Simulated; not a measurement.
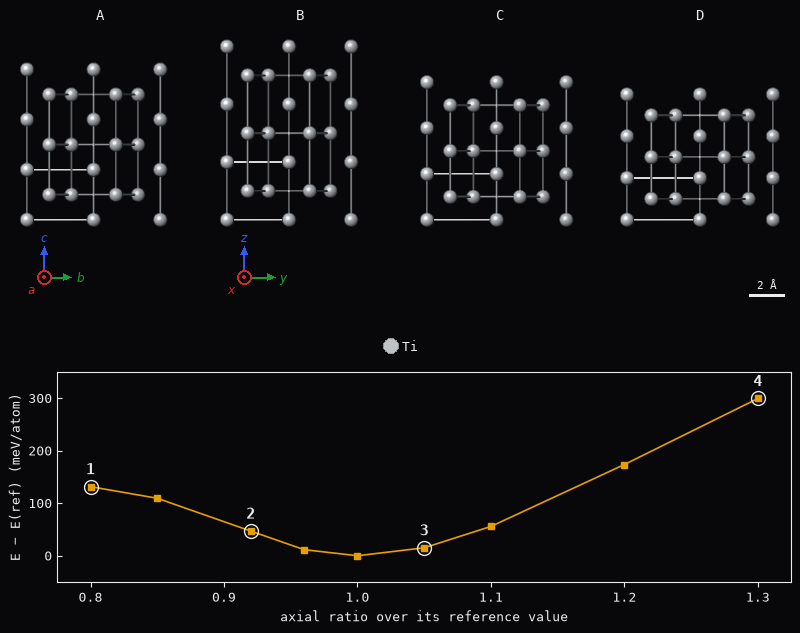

Solid Ti (P6/mmm): the ratio of the cell's length along z to its lengths across, counted as 1 for the reference, is changed at fixed volume (a c/a path), with the atoms kept at their fractional coordinates. x, y and z are the Cartesian axes of the input. The frames are shuffled; the numbered points of the plot belong to them. A ball-and-stick model of the cell of the calculation, repeated 2 × 2 × 3 with one cell outlined, seen along the a axis.

Method: DFT PBEsol, scalar-relativistic, plane waves, PAW. (plane-wave cutoff 420 eV; k-point mesh 12 × 12 × 18; occupations gaussian; smearing width 0.15 eV; no spin polarisation). Energies (free energies at the smearing named) are counted from the relaxed crystal.

Question: Match the frames to the points.

Answer: Point 1 is frame D (the relative ratio 0.80, 131.6 meV/atom); 2 is frame C (the relative ratio 0.92, 47.0 meV/atom); 3 is frame A (the relative ratio 1.05, 15.1 meV/atom); 4 is frame B (the relative ratio 1.30, 299.5 meV/atom). Of the computed points the lowest is at the relative ratio 1.00, 0.0 meV/atom. The end points stand at 131.6 meV/atom (0.80) and 299.5 meV/atom (1.30). The distortion keeps the space group P6/mmm. At the relative ratio 1.30 the cell of the drawing goes a 4.515 → 4.137 Å, b 4.515 → 4.137 Å, c 2.799 → 3.334 Å.

Timing: 9 of the runs behind this (PBEsol single point; inputs of 3 atoms) took 6 to 10 s of wall time each (median 7.3 s), on one thread of Intel Xeon Platinum 8488C (Sapphire Rapids). Launch command: `dft run input.yaml --threads 1 --pin off --max-ram 2560MiB --backend cpu --events-out ev --progress --plain --runs-dir out`. The hosts were shared with other jobs. The program was a development build.
